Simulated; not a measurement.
**CoO: density, localisation and related maps**

Input file:

```
crystal:
  lattice:
    - [1.5453433649, 0.8922044077, 2.2984937063]
    - [1.5453433649, -0.8922044077, -2.2984937063]
    - [-1.5453433649, 4.4610220387, -2.2984937063]
  atoms:
    - { symbol: Co, position: [0.0, 0.5, 0.5], spin: 2.7 }
    - { symbol: Co, position: [0.0, 1.0, 1.0], spin: 2.7 }
    - { symbol: O, position: [0.5, 0.75, 0.25], spin: 0.34 }
    - { symbol: O, position: [0.5, 0.25, 0.75], spin: 0.34 }
basis:
  ecutwfc: 420
kpoints:
  mp_grid: { grid: [14, 14, 14] }
hamiltonian:
  xc: pbe
scf:
  occupations: { method: gaussian, width: 0.15 }
output:
  forces: true
  stress: true
  eigenvalues: true
  populations: true
  write_density: true
  write_potential: true
  elf: true
  volumetric_format: npy
magnetization:
  spin_polarized: true
```

Run with:

```sh
dft run input.yaml --threads 2 --pin off --max-ram 5120MiB --backend cpu --events-out ev --progress --plain --runs-dir out
```

Space group R-3m; a cell that goes back to a database of computed crystals (as listed there, or changed since), not necessarily the ambient phase; the SCF solution may not be the lowest one; the program warned that another magnetic order may lie lower; spin-polarised.

Theory: DFT PBE, scalar-relativistic, plane waves, PAW.

In a PAW calculation such maps are meaningful between the atoms, not at the nuclei.

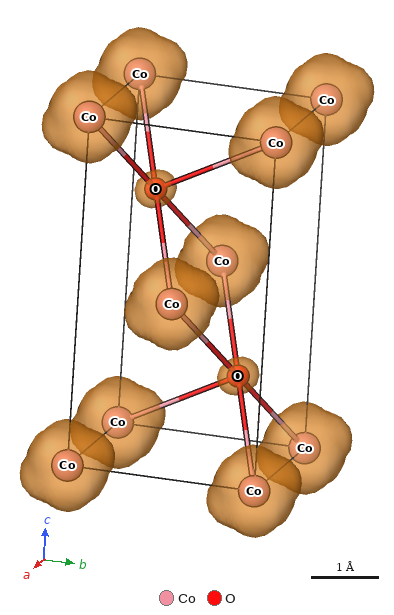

Figure 1. Isosurfaces of the spin density (up minus down) at +0.4 (orange) and −0.4 e/Å³ (purple), seen slightly off an axis. Sticks mark near contacts.

### Describe the spin distribution.

The largest spin moments sit on Co: +2.4 μB (×2) in one cell of 4 atoms, with smaller moments on other sites: O (up to +0.30 μB): parallel moments (a ferromagnetic arrangement) in this solution. The cell of the calculation (4 atoms) carries 5.7 μB of net spin moment. Only one sign reaches the isovalue.

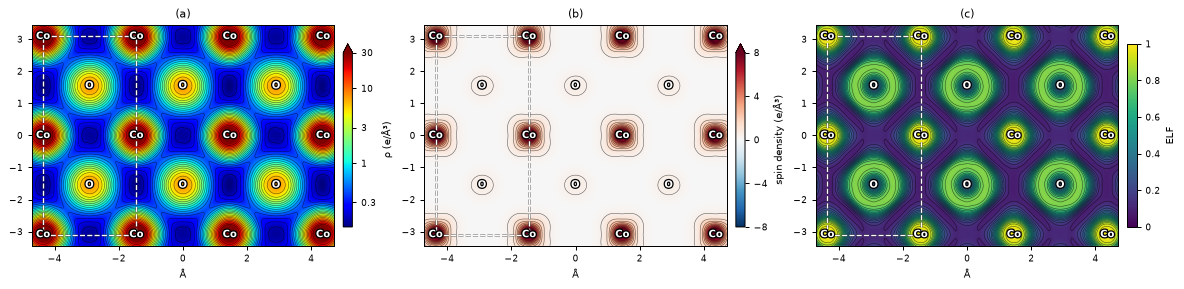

Figure 2. (a) valence electron density; (b) spin density; (c) electron localisation function on the (011) plane of the calculation cell.

### Interpret the plot.

The section cuts through Co and O sites. Co–O (2.12 Å): ρ at the midpoint is about 0.42 e/Å³; the ELF peaks at about 0.80 in the valence shell of O, 0.6 Å from its nucleus, and is about 0.15 at the midpoint; no shared electron pair shows on this line. Between the atoms the lowest density in this plane is 0.14 e/Å³. The features right at Co lie inside the PAW spheres, where the map follows smoothed inner orbitals and isn't to be read closely.

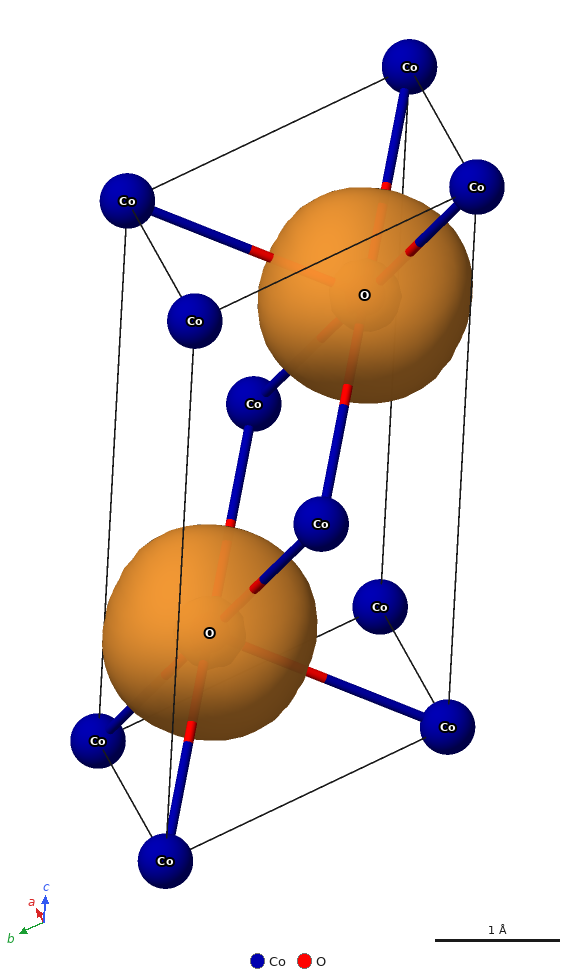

Figure 3. Isosurface of the electron localisation function at 0.6 (orange), seen at an oblique angle. Only the valence region is drawn (cores and ρ < 0.01 e/Å³ removed). Sticks mark near contacts.

### What do the ELF domains correspond to?

The ELF exceeds this value in two regions wrapped around O (the valence shell of each), counted in one cell of 4 atoms. Regions shared between cells count once.

Run time: the PBE single point behind this (4 atoms in its input) needed 90 s of wall time on 2 threads of Arm Neoverse V2, with a peak memory of 1.4 GiB. The host was shared, and the program was a development build.
